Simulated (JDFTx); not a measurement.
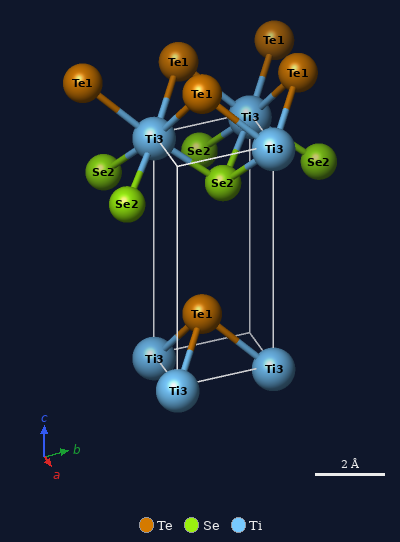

*The structure (ball-and-stick view of the cell of the calculation, seen slightly off an axis; bonded neighbours outside the cell are drawn too; atoms are numbered from 1 in the order of the input). An atom can appear more than once, as a periodic image.*

Near neighbours in the periodic cell (some may lie outside the picture): Te has 3 Ti at 2.74 to 2.80 Å; Se has 3 Ti at 2.52 to 2.65 Å; Ti has 3 Se at 2.52 to 2.65 Å and 3 Te at 2.74 to 2.80 Å.

# Single-point calculation of TiTeSe

System: TiTeSe (P1, 3 atoms in the cell).
Method: Kohn-Sham DFT of a periodic cell, PBEsol, PseudoDojo-SR-PBEsol-0.4.1-standard, no spin polarisation (JDFTx 1.7.0 (patched build)).

The structure derives from a Materials Project entry. It belongs to a series of runs on one base structure; here: atoms moved at random by about 0.05 A.

Output
```
*************** JDFTx 1.7.0 (patched build) ***************

Input parsed successfully to the following command list (including defaults):
[... the input with its defaults ...]

---------- Setting up symmetries ----------

Found 24 point-group symmetries of the bravais lattice
Found 1 space-group symmetries with basis
Applied RMS atom displacement 0 bohrs to make symmetries exact.

---------- Initializing the Grid ----------
R =
[      6.96388     -3.48194            0  ]
[            0       6.0309            0  ]
[            0            0      12.5379  ]
unit cell volume = 526.571
G =
[   0.902253   0.520916         -0  ]
[          0    1.04183          0  ]
[          0         -0   0.501137  ]
Minimum fftbox size, Smin = [  60  60  108  ]
Chosen fftbox size, S = [  60  60  108  ]

---------- Initializing tighter grid for wavefunction operations ----------
R =
[      6.96388     -3.48194            0  ]
[            0       6.0309            0  ]
[            0            0      12.5379  ]
unit cell volume = 526.571
G =
[   0.902253   0.520916         -0  ]
[          0    1.04183          0  ]
[          0         -0   0.501137  ]
Minimum fftbox size, Smin = [  44  44  76  ]
Chosen fftbox size, S = [  48  48  80  ]

---------- Exchange Correlation functional ----------
Initalized PBEsol GGA exchange.
Initalized PBEsol GGA correlation.

---------- Setting up pseudopotentials ----------
Width of ionic core gaussian charges (only for fluid interactions / plotting) set to 0

Reading pseudopotential file 'pseudo/Te.upf':
  'Te' pseudopotential, 'PBESOL' functional
  Generated using ONCVPSP code by D. R. Hamann
  16 valence electrons, 3 orbitals, 6 projectors, 1001 radial grid points, with lMax = 2
    4D    l: 2   occupation: 10.0   eigenvalue: -1.528329
    5S    l: 0   occupation:  2.0   eigenvalue: -0.556831
    5P    l: 1   occupation:  4.0   eigenvalue: -0.219319
  Core radius for overlap checks: 2.04 bohrs.

Reading pseudopotential file 'pseudo/Se.upf':
  'Se' pseudopotential, 'PBESOL' functional
  Generated using ONCVPSP code by D. R. Hamann
  16 valence electrons, 3 orbitals, 6 projectors, 1001 radial grid points, with lMax = 2
    3D    l: 2   occupation: 10.0   eigenvalue: -1.952113
    4S    l: 0   occupation:  2.0   eigenvalue: -0.635470
    4P    l: 1   occupation:  4.0   eigenvalue: -0.239251
  Core radius for overlap checks: 1.83 bohrs.

Reading pseudopotential file 'pseudo/Ti.upf':
  'Ti' pseudopotential, 'PBESOL' functional
  Generated using ONCVPSP code by D. R. Hamann
  12 valence electrons, 4 orbitals, 6 projectors, 1001 radial grid points, with lMax = 2
    3S    l: 0   occupation:  2.0   eigenvalue: -2.295026
    3P    l: 1   occupation:  6.0   eigenvalue: -1.424955
    3D    l: 2   occupation:  2.0   eigenvalue: -0.157121
    4S    l: 0   occupation:  2.0   eigenvalue: -0.164537
  Core radius for overlap checks: 1.61 bohrs.

Initialized 3 species with 3 total atoms.

Folded 1 k-points by 8x8x4 to 256 k-points.

---------- Setting up k-points, bands, fillings ----------
Adding inversion symmetry to k-mesh for non-inversion-symmetric unit cell.
Reduced to 132 k-points under symmetry.
Computing the number of bands and number of electrons
Calculating initial fillings.
nElectrons:  44.000000   nBands: 30   nStates: 132

----- Setting up reduced wavefunction bases (one per k-point) -----
average nbasis = 7094.035 , ideal nbasis = 7091.754

---------- Setting up ewald sum ----------
Optimum gaussian width for ewald sums = 2.682515 bohr.
Real space sum over 1521 unit cells with max indices [  6  6  4  ]
Reciprocal space sum over 2299 terms with max indices [  5  5  9  ]

---------- Allocating electronic variables ----------
Initializing wave functions:  linear combination of atomic orbitals
Note: number of bands (30) exceeds available atomic orbitals (28)
Te pseudo-atom occupations:   s ( 2 )  p ( 4 )  d ( 10 )
Se pseudo-atom occupations:   s ( 2 )  p ( 4 )  d ( 10 )
Ti pseudo-atom occupations:   s ( 2 2 )  p ( 6 )  d ( 2 )
	FillingsUpdate:  mu: +0.278702625  nElectrons: 44.000000
LCAOMinimize: Iter:   0  F: -262.9981989296313145  |grad|_K:  1.903e-03  alpha:  1.000e+00
	FillingsUpdate:  mu: +0.306599286  nElectrons: 44.000000
LCAOMinimize: Iter:   1  F: -263.0134103030136998  |grad|_K:  1.312e-03  alpha:  4.119e-02  linmin: -2.602e-01  cgtest:  9.588e-01
LCAOMinimize: Encountered beta<0, resetting CG.
[... 19 lines of inner loops ...]
LCAOMinimize: Iter:   9  F: -263.0292467349416370  |grad|_K:  1.899e-06  alpha:  2.609e-01  linmin: -3.153e-05  cgtest: -1.117e-03
	FillingsUpdate:  mu: +0.349839884  nElectrons: 44.000000
LCAOMinimize: Iter:  10  F: -263.0292467608300626  |grad|_K:  4.835e-07  alpha:  1.208e-01  linmin:  1.557e-04  cgtest: -1.785e-03
LCAOMinimize: Converged (|Delta F|<1.000000e-06 for 2 iters).

-------- Electronic minimization -----------
Will mix electronic density at each iteration.
	FillingsUpdate:  mu: +0.349839884  nElectrons: 44.000000
	FillingsUpdate:  mu: +0.337680493  nElectrons: 44.000000
SCF: Cycle:  0   F: -263.053265214609382   dF: -2.402e-02   |Residual|: 1.340e-01   |deigs|: 6.971e-02
	FillingsUpdate:  mu: +0.333467705  nElectrons: 44.000000
SCF: Cycle:  1   F: -263.118184781104560   dF: -6.492e-02   |Residual|: 6.093e-02   |deigs|: 1.315e-02
	FillingsUpdate:  mu: +0.330541966  nElectrons: 44.000000
SCF: Cycle:  2   F: -263.131420597183023   dF: -1.324e-02   |Residual|: 2.644e-02   |deigs|: 7.645e-03
	FillingsUpdate:  mu: +0.334852909  nElectrons: 44.000000
SCF: Cycle:  3   F: -263.132801421958504   dF: -1.381e-03   |Residual|: 1.935e-02   |deigs|: 4.032e-03
	FillingsUpdate:  mu: +0.333828157  nElectrons: 44.000000
SCF: Cycle:  4   F: -263.133528028827186   dF: -7.266e-04   |Residual|: 4.758e-03   |deigs|: 2.118e-03
	FillingsUpdate:  mu: +0.334206101  nElectrons: 44.000000
SCF: Cycle:  5   F: -263.133609127519264   dF: -8.110e-05   |Residual|: 2.622e-03   |deigs|: 3.789e-04
	FillingsUpdate:  mu: +0.334659423  nElectrons: 44.000000
SCF: Cycle:  6   F: -263.133616359682378   dF: -7.232e-06   |Residual|: 8.722e-04   |deigs|: 5.548e-04
	FillingsUpdate:  mu: +0.334682268  nElectrons: 44.000000
SCF: Cycle:  7   F: -263.133617409023543   dF: -1.049e-06   |Residual|: 2.864e-04   |deigs|: 5.725e-05
	FillingsUpdate:  mu: +0.334671364  nElectrons: 44.000000
SCF: Cycle:  8   F: -263.133617560480502   dF: -1.515e-07   |Residual|: 1.220e-04   |deigs|: 3.824e-05
	FillingsUpdate:  mu: +0.334678516  nElectrons: 44.000000
SCF: Cycle:  9   F: -263.133617599736851   dF: -3.926e-08   |Residual|: 4.866e-05   |deigs|: 2.137e-05
	FillingsUpdate:  mu: +0.334679546  nElectrons: 44.000000
SCF: Cycle: 10   F: -263.133617613299862   dF: -1.356e-08   |Residual|: 1.547e-05   |deigs|: 1.013e-05
	FillingsUpdate:  mu: +0.334680282  nElectrons: 44.000000
SCF: Cycle: 11   F: -263.133617617053176   dF: -3.753e-09   |Residual|: 4.838e-06   |deigs|: 1.001e-05
	FillingsUpdate:  mu: +0.334680042  nElectrons: 44.000000
SCF: Cycle: 12   F: -263.133617618555490   dF: -1.502e-09   |Residual|: 3.185e-06   |deigs|: 1.000e-05
	FillingsUpdate:  mu: +0.334679919  nElectrons: 44.000000
SCF: Cycle: 13   F: -263.133617619048493   dF: -4.930e-10   |Residual|: 1.386e-06   |deigs|: 8.130e-06
	FillingsUpdate:  mu: +0.334679849  nElectrons: 44.000000
SCF: Cycle: 14   F: -263.133617619230108   dF: -1.816e-10   |Residual|: 8.707e-07   |deigs|: 6.144e-06
SCF: Converged (|Delta E|<1.000000e-09 for 2 iters).

Setting wave functions to eigenvectors of Hamiltonian
Converging empty states (this may take a while): |deigs|: 6.935e-05

# Stress tensor in Cartesian coordinates [Eh/a0^3]:
[  0.000130037  2.70227e-07   2.8772e-06  ]
[  2.70227e-07  0.000104307  4.55058e-05  ]
[   2.8772e-06  4.55058e-05  5.33292e-05  ]

# Ionic positions in lattice coordinates:
ion Te   0.674616000000000   0.339068000000000   0.248117000000000 1
ion Se   0.323568000000000   0.643396000000000   0.762562000000000 1
ion Ti   0.017159000000000  -0.000454000000000   0.982415000000000 1

# Forces in Cartesian coordinates:
force Te   0.001204772857028  -0.002980504803206   0.005668751218765 1
force Se   0.002126465733262   0.005433222255096   0.008915390482246 1
force Ti  -0.003331836931096  -0.002450987373191  -0.014590911121314 1

# Energy components:
   Eewald =     -154.6709990837989892
       EH =       84.6129789779307373
     Eloc =     -235.0761232388596795
      Enl =      -81.6191334471314462
      Exc =      -56.9799145727552130
 Exc_core =       22.0554334001856418
       KE =      158.5444892823757925
-------------------------------------
     Etot =     -263.1332686820531990
       TS =        0.0003489371769275
-------------------------------------
        F =     -263.1336176192301082

IonicMinimize: Iter:   0  F: -263.133617619230108  |grad|_K:  6.549e-03
IonicMinimize: None of the convergence criteria satisfied after 0 iterations.

#--- Lowdin population analysis ---
# oxidation-state Te -0.134
# oxidation-state Se -0.324
# oxidation-state Ti +0.626

Dumping 'run.eigStats' ...
	eMin: -1.773154 at state 0 ( [ +0.000000 +0.000000 +0.000000 ] spin 0 )
	HOMO: +0.334436 at state 16 ( [ +0.000000 +0.500000 +0.250000 ] spin 0 )
	mu  : +0.334680
	LUMO: +0.335026 at state 105 ( [ +0.375000 -0.375000 -0.250000 ] spin 0 )
	eMax: +0.644981 at state 2 ( [ +0.000000 +0.000000 +0.500000 ] spin 0 )
	HOMO-LUMO gap: +0.000589
	Optical gap  : +0.020144 at state 3 ( [ +0.000000 +0.125000 +0.000000 ] spin 0 )
Done!
```

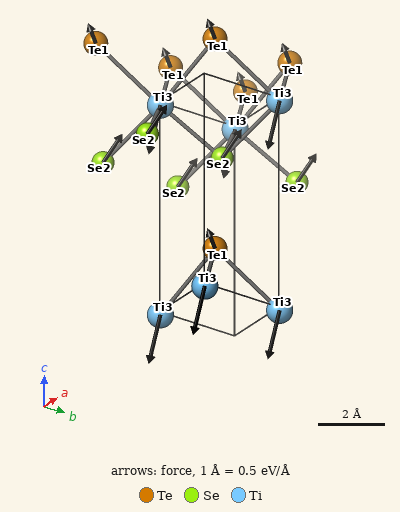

*Forces on the atoms as black arrows (ball-and-stick view of the cell of the calculation, seen at an oblique angle; bonded neighbours outside the cell are drawn too; atoms are numbered from 1 in the order of the input).*

The largest act on Ti3 (0.78 eV/Å); Se2 (0.55 eV/Å); Te1 (0.34 eV/Å). The geometry is not a stationary point of this energy.

The run was set up as follows.

Input
```
lattice \
    6.9638824871    -3.4819412436     0.0000000000 \
    0.0000000000     6.0308991428     0.0000000000 \
    0.0000000000     0.0000000000    12.5378615485
coords-type Lattice
ion Te     0.6746160000     0.3390680000     0.2481170000 1
ion Se     0.3235680000     0.6433960000     0.7625620000 1
ion Ti     0.0171590000    -0.0004540000     0.9824150000 1

ion-species pseudo/Te.upf
ion-species pseudo/Se.upf
ion-species pseudo/Ti.upf
elec-cutoff 43 344
elec-ex-corr gga-PBEsol
kpoint-folding 8 8 4
elec-smearing Fermi 0.0018374661
elec-n-bands 30
electronic-SCF nIterations 100 energyDiffThreshold 1e-09
electronic-minimize nIterations 30 energyDiffThreshold 1e-7
converge-empty-states yes
forces-output-coords Cartesian

dump-name run.$VAR
dump End Ecomponents EigStats BandEigs Kpoints Forces Stress
```

Launch command:
```bash
jdftx -c 1 -i TiTeSe.in -o TiTeSe.out
```

Summary

```tsv
quantity	value
outcome	converged
space group (tolerance 0.01 Å)	P1 (1)
electrons treated	44
free energy	−7160.2305 eV
Fermi energy	9.107 eV
gap on the k-point mesh	none (metallic)
pressure	−2.82 GPa
largest force (length of the vector)	0.780 eV/Å
hardware	1 thread of Intel Xeon (Sapphire Rapids), 32 GiB of memory available, shared host
wall time	21 min
peak memory	1.3 GiB
```
